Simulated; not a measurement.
Read the following structure.

```
Ti
1.0
     2.90969   -0.03661    0.00153
    -0.06341    5.02440   -0.00089
    -1.42072   -2.49471    4.46739
Ti
4
Direct
  0.00000 0.00000 0.00000
  0.41644 0.48206 0.00340
  0.71590 0.04561 0.50044
  0.24604 0.56722 0.50030
```

Question: Describe what this structure looks like.

Answer: The element is titanium. The structure is triclinic, space group P1. It is a distorted form of a primitive hexagonal structure, space group P6_3/mmc (No. 194) within 0.60 Å: hexagonal close-packed (Mg type). The cell holds four atoms.

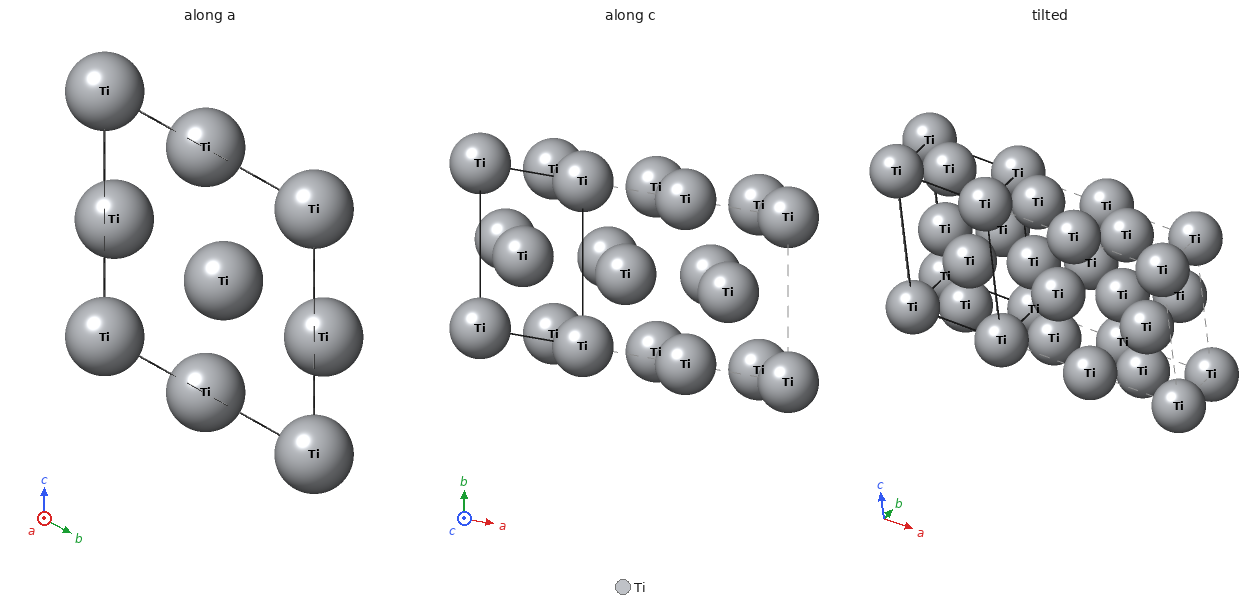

This spheres-only model is shown along the a axis, along the c axis and slightly off an axis. Shown are 3×1×1 repeats of the unit cell, one of them outlined in solid lines. Colours: titanium light grey.

The model was built from a structure as deposited in the Crystallography Open Database. The cell was then strained or its atoms displaced on purpose. A calculation with the program used it as input.

At this level of theory the cell isn't at rest (compressed, at 9 GPa and force components up to 0.8 eV/Å), so its distances can differ from those at equilibrium, the more so the softer the solid.

The PBE single point behind this (4 atoms in its input) took 3.5 min on one thread of Intel Xeon at 2.5 GHz (Skylake/Cascade Lake), with a peak memory of 1.4 GiB. Launch command: `dft run input.yaml --threads 1 --pin off --max-ram 2560MiB --backend cpu --events-out ev --progress --plain --runs-dir out`. The host was shared, and the program was a development build.
